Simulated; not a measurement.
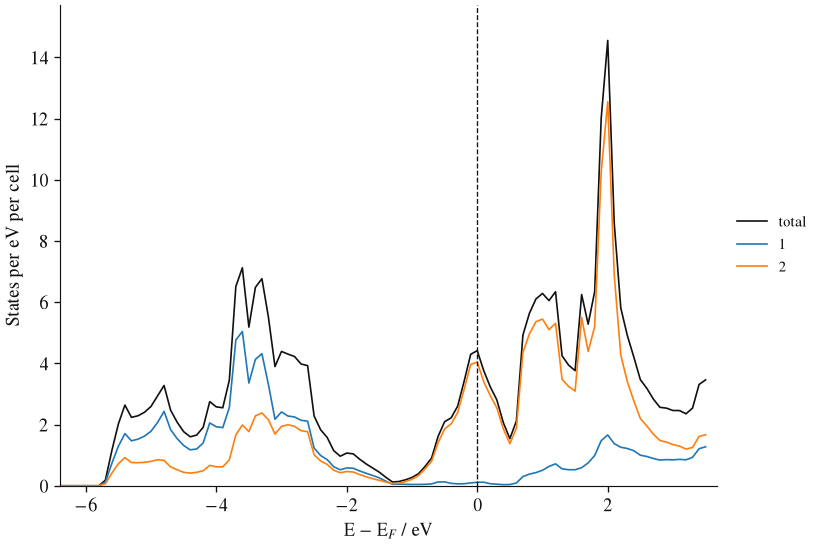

Density of states. Energies are counted from the Fermi level. The partial curves are projected on Löwdin-orthogonalised atomic shells.

Calculation on TiP, space group P6_3/mmc (No. 194), 4 atoms in the cell; a = 4.234 Å, c = 4.871 Å (hexagonal axes).

Method: PBEsol, Ti d U = 4 eV, built-in PAW, no spin polarisation, no spin-orbit coupling, 7×7×6 k mesh in the self-consistent step, 420 eV cutoff, Fermi-Dirac smearing of 0.05 eV.

Q: The numbered curves are projections. Which is which? The candidates: P, Ti.

A: 1 is P; 2 is Ti.

Q: Metal or insulator, and how many states lie at the Fermi level?

A: It is a metal. The density of states at the Fermi level is about 3.8 per eV and cell (mean within 0.25 eV), or 0.96 per atom.

The density of states comes from the program's own step for it, whose mesh and broadening can differ from those of the self-consistent step. The PAW data sets were made with another functional. The cell comes from a database of computed structures, and whether it is the stable form of this composition wasn't checked.

Time and hardware: the run behind this (4 atoms in its input) needed 15 s of wall time on 2 threads of Intel Xeon at 2.5 GHz (Skylake/Cascade Lake), with a peak memory of 0.45 GiB. The host was shared, and the program was a development build.
